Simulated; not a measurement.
## Energy of MnAu2 along an even scaling of the cell

System: MnAu2 (3 atoms in the cell).
Method: Kohn-Sham DFT of a periodic cell, PBEsol, built-in PAW, spin-polarised.

The 5 runs differ only in the geometry, by an even scaling of the cell at fixed fractional positions. The structure derives from an entry of the Crystallography Open Database.

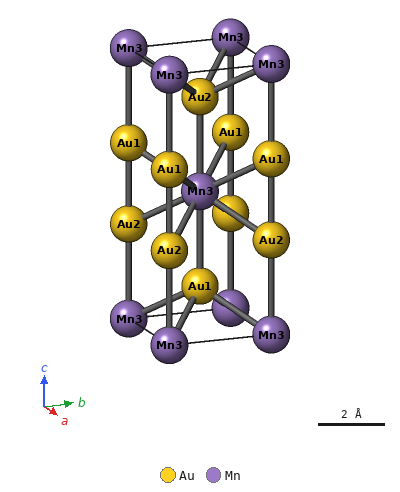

Figure 1. The structure of run 3 (ball-and-stick view of the cell 2 times as large as that of the calculation, set on its symmetry axes, seen at an oblique angle; atoms are numbered from 1 in the order of the input).

**Input of run 3**
```yaml
crystal:
  lattice:
    - [-1.6815, 1.6815, 4.296]
    - [1.6815, -1.6815, 4.296]
    - [1.6815, 1.6815, -4.296]
  atoms:
    - { symbol: Au, position: [0.65, 0.65, 0.0] }
    - { symbol: Au, position: [0.35, 0.35, 0.0] }
    - { symbol: Mn, position: [0.0, 0.0, 0.0], spin: 4.0 }
hamiltonian:
  xc: pbesol
  pseudopotentials: { kind: paw }
magnetization:
  spin_polarized: true
kpoints:
  mp_grid: { grid: [11, 11, 11] }
scf:
  occupations: { method: fermi_dirac, width: 0.05 }
output:
  forces: true
  stress: true
  eigenvalues: true
```

Command:
```bash
dft run input.yaml --threads 2 --pin off --max-ram 5632MiB --backend cpu --events-out ev --progress --plain --runs-dir out
```

Run 2 differs from it as follows:
```diff
-    - [-1.6815, 1.6815, 4.296]
-    - [1.6815, -1.6815, 4.296]
-    - [1.6815, 1.6815, -4.296]
+    - [-1.6702144251, 1.6702144251, 4.2671669165]
+    - [1.6702144251, -1.6702144251, 4.2671669165]
+    - [1.6702144251, 1.6702144251, -4.2671669165]
```

**Results, with one run withheld**

| run | volume per atom (Å³) | free energy per atom, from the lowest run given (meV) | pressure (GPa) |
| --- | --- | --- | --- |
| 1 | 15.224 | 38.77 | 12.30 |
| 2 | 15.872 | ? | ? |
| 3 | 16.196 | 0.00 | 1.21 |
| 4 | 16.843 | 6.38 | −4.14 |
| 5 | 17.167 | 17.05 | −6.36 |

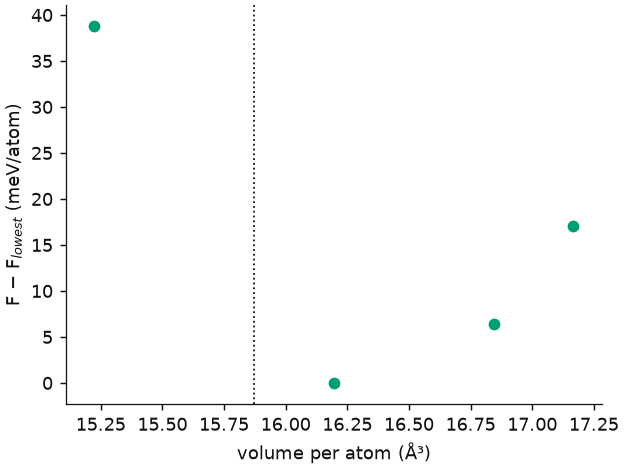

Figure 2. Free energy per atom of the runs given; the dotted line marks run 2.

Estimate the energy of run 2 from the others.

A quadratic polynomial in V^(−2/3) (the Birch–Murnaghan form), fitted to the 4 runs given, misses them by at most 0.15 meV per atom. With x = V^(−2/3) − 0.15537 Å⁻², it reads F = −0.50747 + 101.37 x + 6.9808e+05 x² (meV per atom). At run 2 it gives 5.93 meV per atom, and the run itself gives 5.63. The slope of the fit gives a pressure −dF/dV of 4.52 GPa there, and the run prints 4.43 GPa. The two needn't agree exactly: the fit is approximate, and the printed stress is taken on a finite basis. The fit has its minimum at 16.340 Å³ per atom, where V d²F/dV² gives 147 GPa. Cell shape and fractional positions are held, so this is the stiffness under even scaling; the relaxed bulk modulus wasn't computed.

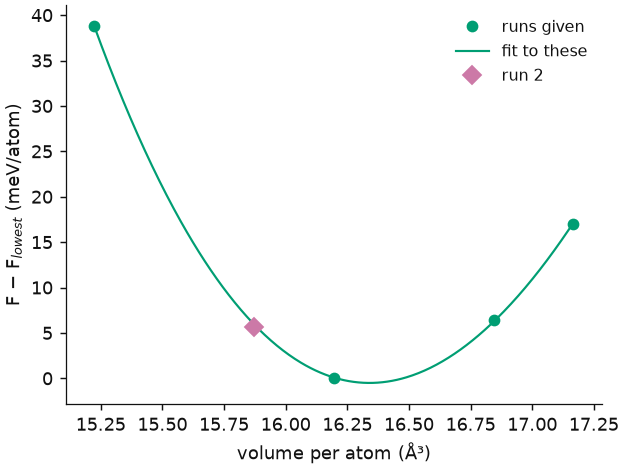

Figure 3. The fit and the withheld run.

**Output, shortened to warnings, some set-up lines, iterations and results (run 2)**
```
Basis set: ecut = 420 eV, 923 PW (Γ), FFT grids on a1+a3, a2+a3, a3, exchange–correlation on 48×48×72 points (8 copies of the dense FFT grid, shifted against one another)
Symmetry: 16 space group operations
k-points: 126 of 1331
Initial density: superposition of atomic densities (chi_scale 0.1, normalization cell, long waves kept (reshape's long-wave potential 0.00 eV rms))
[...]
SCF iter   1: F=—  HF=-29886.568879 eV  |F-HF|=—  |Δ(HF+E_count)|=         —  Δρ=1.22e-1 (↑9.37e-2 ↓1.22e-1)  dr2=3.47e1  dr2_m=1.41e-1  M=3.550 μB ∫|m|=3.682 μB  β_m=0.30  …
SCF iter   2: F=—  HF=-29884.580738 eV  |F-HF|=—  |Δ(HF+E_count)|=    1.99e0  Δρ=5.72e-2 (↑4.47e-2 ↓5.72e-2)  dr2=9.45e0  dr2_m=2.55e-2  M=3.765 μB ∫|m|=3.924 μB  β_m=0.42  …
SCF iter   3: F=—  HF=-29883.125874 eV  |F-HF|=—  |Δ(HF+E_count)|=    1.45e0  Δρ=1.68e-2 (↑1.68e-2 ↓1.55e-2)  dr2=1.11e0  dr2_m=9.65e-3  M=3.876 μB ∫|m|=4.072 μB  β_m=0.52  …
SCF iter   4: F=—  HF=-29882.870671 eV  |F-HF|=—  |Δ(HF+E_count)|=   2.55e-1  Δρ=1.08e-2 (↑8.70e-3 ↓1.08e-2)  dr2=1.29e-1  dr2_m=3.79e-3  M=3.917 μB ∫|m|=4.136 μB  β_m=0.67  …
SCF iter   5: F=—  HF=-29882.916376 eV  |F-HF|=—  |Δ(HF+E_count)|=   4.57e-2  Δρ=7.76e-3 (↑2.80e-3 ↓7.76e-3)  dr2=4.63e-2  dr2_m=3.47e-3  M=3.948 μB ∫|m|=4.174 μB  β_m=0.84  …
SCF iter   6: F=—  HF=-29882.928087 eV  |F-HF|=—  |Δ(HF+E_count)|=   1.17e-2  Δρ=1.73e-3 (↑1.46e-3 ↓1.73e-3)  dr2=1.03e-3  dr2_m=9.19e-4  M=3.964 μB ∫|m|=4.190 μB  β_m=0.92  …
SCF iter   7: F=—  HF=-29882.927956 eV  |F-HF|=—  |Δ(HF+E_count)|=   1.31e-4  Δρ=3.26e-4 (↑3.26e-4 ↓2.06e-4)  dr2=9.87e-5  dr2_m=3.33e-6  M=3.964 μB ∫|m|=4.192 μB  β_m=0.96  …
SCF iter   8: F=—  HF=-29882.927941 eV  |F-HF|=—  |Δ(HF+E_count)|=   1.55e-5  Δρ=6.75e-5 (↑6.47e-5 ↓6.75e-5)  dr2=1.39e-5  dr2_m=1.49e-8  M=3.964 μB ∫|m|=4.191 μB  β_m=0.98  …
SCF iter   9: F=—  HF=-29882.927939 eV  |F-HF|=—  |Δ(HF+E_count)|=   2.24e-6  Δρ=5.02e-5 (↑5.02e-5 ↓4.33e-5)  dr2=7.61e-7  dr2_m=8.22e-7  M=3.964 μB ∫|m|=4.191 μB  β_m=0.99  …
SCF iter  10: F=—  HF=-29882.927938 eV  |F-HF|=—  |Δ(HF+E_count)|=   1.98e-7  Δρ=1.72e-5 (↑1.72e-5 ↓1.30e-5)  dr2=4.62e-7  dr2_m=2.94e-9  M=3.964 μB ∫|m|=4.191 μB  β_m=0.94  …
SCF iter  11: F=—  HF=-29882.927938 eV  |F-HF|=—  |Δ(HF+E_count)|=  9.46e-11  Δρ=1.95e-6 (↑1.37e-6 ↓1.95e-6)  dr2=4.23e-9  dr2_m=7.71e-11  M=3.964 μB ∫|m|=4.191 μB  β_m=0.97  …
SCF iter  12: F=-29882.927938 eV  HF=-29882.927938 eV  |F-HF|=8.29e-10  |Δ(HF+E_count)|=  2.58e-10  Δρ=7.31e-7 (↑7.31e-7 ↓5.40e-7)  dr2=8.90e-10  dr2_m=8.32e-12  M=3.964 μB …
SCF 1 converged in 12 iterations: F = -29882.927938 eV  dr2 = 8.90e-10
SCF converged after 12 iterations
Magnetization: 3.9636 μB (28.4818 up, 24.5182 down)
Absolute magnetization: 4.1940 μB (∫|ρ↑−ρ↓|, with the PAW one-centre terms)
Spin contamination: 0.1678 ħ² per cell (⟨S²⟩ above its minimum at these occupations)
Per-site moments (μB) at R_I (Å): [(0.08361293748214949, 1.0561238118337501), (0.08361293748214947, 1.0561238118337501), (3.744701226879449, 1.1082376317050648)]
Free energy (F): -29882.927938 eV
Harris-Foulkes:  -29882.927938 eV  (|F-HF|=8.29e-10)
Internal energy: -29882.919128 eV  (E = F + TS)
E sigma→0 (E₀):  -29882.923533 eV
Entropy (-TS):   -0.008811 eV (-2.937 meV/atom)
Fermi energy:    19.502126 eV
--- Per-component energies (eV) ---
  E_band       = -647.359562
  E_kinetic    = 1512.699583
  E_local      = -5284.758859  (includes V_loc(G=0)·N_el)
  E_nonlocal   = 401.611255
  E_hartree    = 2223.555150
  E_xc         = -566.562345
  E_vxc        = -694.998181  (∫ρ·V_xc dr)
  E_paw        = -20404.413842  (= ΣΔE_a)
  E_vpaw       = -1029.026089  (= ΣTr[D̂ρ^β])
  E_aug_tail   = 0.002657  (compensation charges beyond the density's cutoff)
  E_ewald      = -7765.841335
  E_core_change = 0.788608  (= ΣΔE_core)
  E_smearing   = -0.008811  (= −TS)
  E_closure    = 0.000000  (closes the sum)
  Σ components = -29882.927938   (vs F -29882.927938, Δ=0.00e0)
--- Forces (eV/Å), atoms counted from 1 ---
  atom   1  Au     0.00000000    -0.00000000     2.18034019
  atom   2  Au    -0.00000000     0.00000000    -2.18034019
  atom   3  Mn     0.00000000     0.00000000     0.00000000
  max |Σ_I F_I| component: 4.44e-16 eV/Å
--- Stress (GPa, compression-positive) ---
        1.012713       0.000000      -0.000000
        0.000000       1.012713       0.000000
        0.000000       0.000000      11.272403
  P = ⅓ Tr σ = 4.4326 GPa (44.326 kbar)
```

Notes: Spin–orbit coupling is left out, which matters for Au.
